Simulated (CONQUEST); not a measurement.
# A series of single points on ZrTiN$_{2}$

System: ZrTiN$_{2}$ (P4/mmm, 4 atoms in the cell).
Method: Kohn-Sham DFT of a periodic cell, PBEsol, PseudoDojo NC PBEsol, no spin polarisation (CONQUEST 1.3).

The 7 runs differ only in the geometry, by an even scaling of the cell at fixed fractional positions. The structure derives from a Materials Project entry.

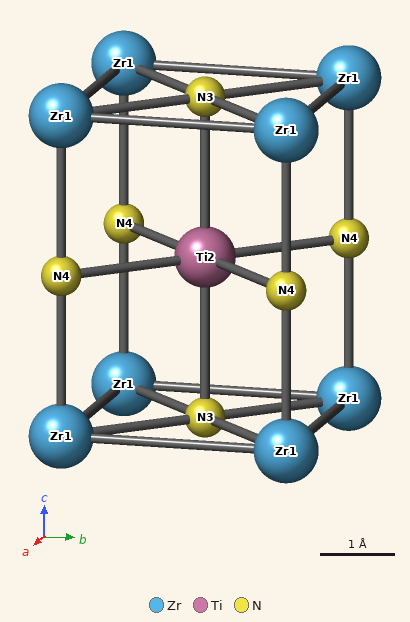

Figure 1. The structure of run 4 (ball-and-stick view of the cell of the calculation, seen slightly off an axis; atoms are numbered from 1 in the order of the input). An atom can appear more than once, as a periodic image.

### Input of run 4
```
IO.Title ZrTiN2
IO.Coordinates coords.dat
IO.FractionalAtomicCoords T
IO.Iprint 2
IO.Iprint_init 1
General.NumberOfSpecies 3
General.PseudopotentialType hamann
AtomMove.TypeOfRun static
AtomMove.FullStress T
Grid.PointsAlongX 36
Grid.PointsAlongY 36
Grid.PointsAlongZ 48
DM.SolutionMethod diagon
Diag.MPMesh T
Diag.GammaCentred T
Diag.MPMeshX 8
Diag.MPMeshY 8
Diag.MPMeshZ 6
Diag.kT 0.00183747
minE.SCTolerance 1e-6
SC.MaxIters 100
IO.AtomChargeOutput T
%block ChemicalSpeciesLabel
1 91.220 Zr
2 47.880 Ti
3 14.010 N
%endblock
```

Command:
```bash
OMP_NUM_THREADS=1 Conquest
```

Lattice vectors (Å) and fractional positions of run 4:
```
   3.158743    0.000000    0.000000
   0.000000    3.158743    0.000000
   0.000000    0.000000    4.459663
Zr  0.000000  0.000000  0.000000
Ti  0.500000  0.500000  0.500000
N   0.500000  0.500000  0.000000
N   0.000000  0.000000  0.500000
```

Run 2 has the same physical settings and fractional positions; its lattice vectors (Å) are:
```
   3.116052    0.000000    0.000000
   0.000000    3.116052    0.000000
   0.000000    0.000000    4.399390
```

### Results, with one run withheld

```csv
run,volume per atom (Å³),"free energy per atom, from the lowest run given (meV)",pressure (GPa)
1,10.457,7.40,9.05
2,10.679,?,?
3,10.902,0.00,−2.90
4,11.124,7.52,−8.01
5,11.347,22.55,−13.19
6,11.569,43.56,−16.78
7,11.792,69.05,−20.29
```

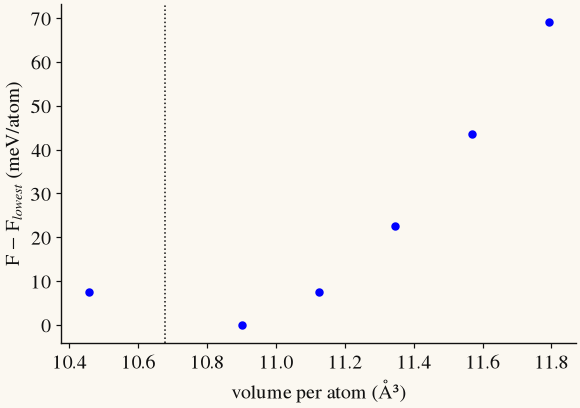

Figure 2. Free energy per atom of the runs given; the dotted line marks run 2.

What should run 2 give?

A cubic polynomial in V^(−2/3) (the Birch–Murnaghan form), fitted to the 6 runs given, misses them by at most 0.30 meV per atom. With x = V^(−2/3) − 0.19996 Å⁻², it reads F = 11.165 − 5026.8 x + 4.9083e+05 x² + 1.4679e+06 x³ (meV per atom). At run 2 it gives −0.72 meV per atom, and the run itself gives −0.49. The slope of the fit gives a pressure −dF/dV of 2.64 GPa there, and the run prints 2.48 GPa. The two needn't agree exactly: the fit is approximate, and the printed stress carries an error of its own. The fit has its minimum at 10.776 Å³ per atom, where V d²F/dV² gives 285 GPa. Cell shape and fractional positions are held, so this is the stiffness under even scaling; the relaxed bulk modulus wasn't computed.

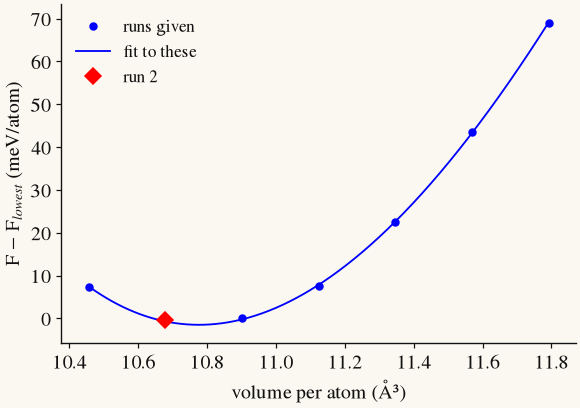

Figure 3. The fit and the withheld run.

### Some lines of the output (run 2)
```
[...]
          DFT Total Energy                 :      -130.806908837244379 Ha
          Free Energy (E-TS)               :      -130.810395509352759 Ha
          DFT Total Energy                 :      -130.809311490634627 Ha
          Free Energy (E-TS)               :      -130.810335554200293 Ha
          DFT Total Energy                 :      -130.809587025443108 Ha
          Free Energy (E-TS)               :      -130.810333262330943 Ha
          DFT Total Energy                 :      -130.809592010473409 Ha
          Free Energy (E-TS)               :      -130.810333687326789 Ha
          DFT Total Energy                 :      -130.809592523471480 Ha
          Free Energy (E-TS)               :      -130.810333799155444 Ha
          DFT Total Energy                 :      -130.809592611596742 Ha
      | Free Energy as E-TS      =      -130.810333799155444 Ha
      |* DFT total energy        =      -130.809592611596742 Ha
    force: Average pressure:      2.48486106 GPa
```

Notes: With a small basis of atomic orbitals these values can differ much from converged plane-wave results.

Cost: 7 timed runs behind this (PBEsol equation of state) took 5.3 to 6 min of wall time each (median 5.3 min), on one thread of AMD EPYC 7R43 (Zen 3). The hosts were shared with other jobs.
